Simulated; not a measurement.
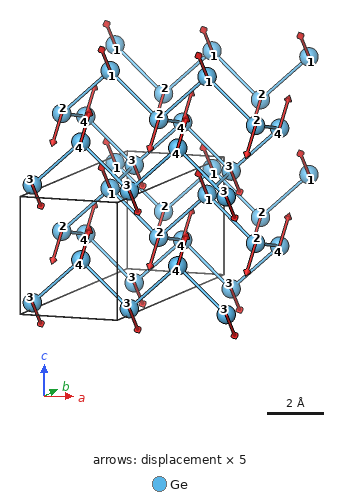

A relaxation of crystalline Ge (a generated structure, set up in Cmce) (coarse preliminary run). The starting structure is drawn; red arrows show the displacements (the part carried along by the change of the cell is left out), 5 times their true length.

A ball-and-stick model of the conventional cell (2 times the calculation's cell), repeated 2 × 1 × 2 with one cell outlined, seen slightly off an axis. Lengths and directions refer to the drawn axes.

Case: As → Ge on all its sites, cell and atoms relaxed.

Method: DFT PBE+D3(BJ), scalar-relativistic, plane waves, PAW.

The input:
```yaml
crystal:
  lattice:
    - [1.8784281405, -5.4448174679, 0.0]
    - [1.8784281405, 5.4448174679, 0.0]
    - [0.0, 0.0, 4.3228343831]
  atoms:
    - { symbol: Ge, position: [0.1126485215, 0.8873514785, 0.9444358992] }
    - { symbol: Ge, position: [0.6126485215, 0.3873514785, 0.5555641008] }
    - { symbol: Ge, position: [0.8873514785, 0.1126485215, 0.0555641008] }
    - { symbol: Ge, position: [0.3873514785, 0.6126485215, 0.4444358992] }
basis:
  ecutwfc: 420
kpoints:
  mp_grid: { grid: [6, 6, 6] }
hamiltonian:
  xc: pbe
  dispersion: d3bj
scf:
  occupations: { method: gaussian, width: 0.1 }
output:
  forces: true
  stress: true
  eigenvalues: true
relax:
  adjacent_minimum: "off"
  f_tol: 0.05
  max_steps: 60
  cell: { stress_tol: 0.5 }
```

Run as
```bash
dft run input.yaml --threads 1 --pin off --max-ram 2560MiB --backend cpu --events-out ev --progress --plain --runs-dir out
```

What did the optimiser do to the structure, and how much energy did it gain?

The largest moves relative to the cell, 0.30 Å, are those of Ge1, Ge2, Ge3 and Ge4. Ge2 goes along [0 −1 −3]. The volume changes by −13.8 %, with a 3.757 → 3.866 Å (+2.9 %), b 10.890 → 10.113 Å (−7.1 %), c 4.323 → 3.901 Å (−9.8 %). Among the contacts that change: Ge1–Ge2 3.242 → 2.746 Å, Ge1–Ge2 (another image) 2.521 → 2.746 Å, Ge1–Ge3 2.500 → 2.693 Å. Bond angles that change, for instance: Ge2–Ge1–Ge3 97.4° → 90.0°, Ge2–Ge1–Ge2 96.3° → 89.5°. The space group (tolerance 0.01 Å) goes from Cmce (No. 64) to Fmmm (No. 69). The energy falls by 0.657 eV per cell of the calculation in 9 accepted moves (11 points after the start). The largest force component goes from 0.63 to 0.0019 eV/Å. The pressure goes from 2.82 to −0.08 GPa. The line search rejected the trial step at point 3 of the run, counted from 0. The SCF was repeated once at an unchanged geometry on a basis and grid sized afresh for the cell, which shifted the energy by 2.3 meV per cell of the calculation at most.

The PBE+D3(BJ) cell relaxation behind this (4 atoms in its input) took 76 s of wall time on one thread of Intel Xeon Platinum 8488C (Sapphire Rapids), with a peak memory of 0.47 GiB. The host was shared, so the time is rough. The program was a development build.
